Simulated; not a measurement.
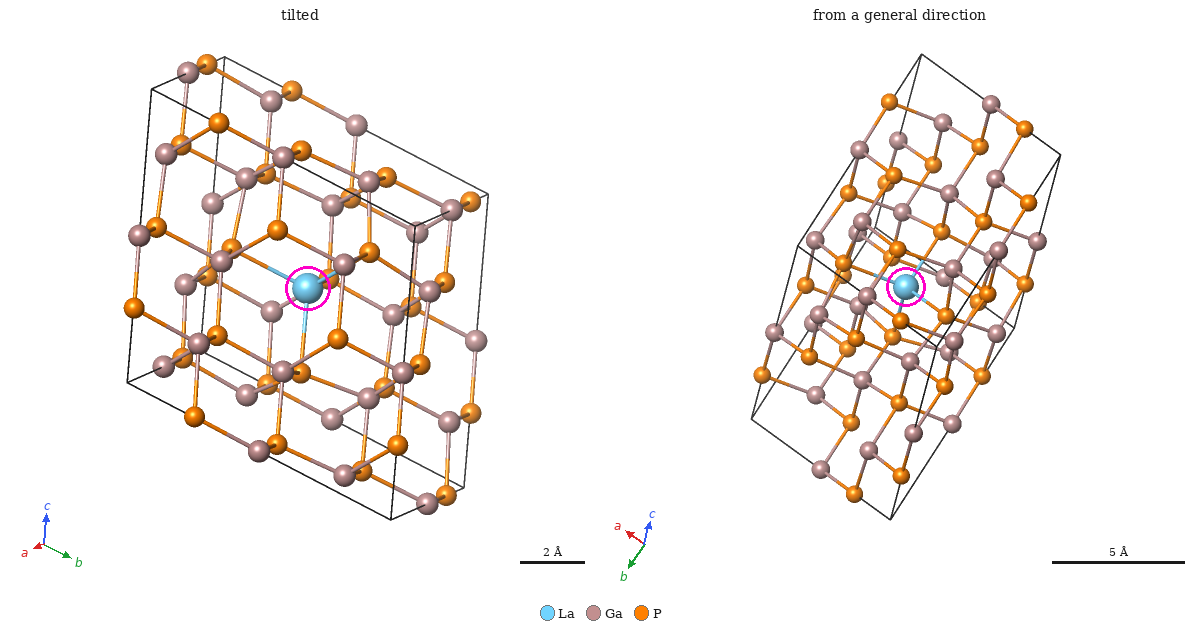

Crystal structure, ball-and-stick style, seen slightly off an axis and from a general direction. One supercell is framed, with atoms on its boundary repeated. The host is GaP, in a cell of 32 sites, and the cell is neutral. A ring marks the defect's site.

Spot the defect.

Lanthanum on a gallium site (a substitutional impurity). It is bonded to four P in a tetrahedral arrangement at about 2.7 Å.

The atoms were relaxed in the host's cell with DFT PBE, scalar-relativistic, plane waves, PAW.

The PBE relaxation behind this (32 atoms in its input) took 32 s of wall time on 8 threads of Arm Neoverse V2, with a peak memory of 1.5 GiB. The machine was shared, so the time is rough. The program was a development build.
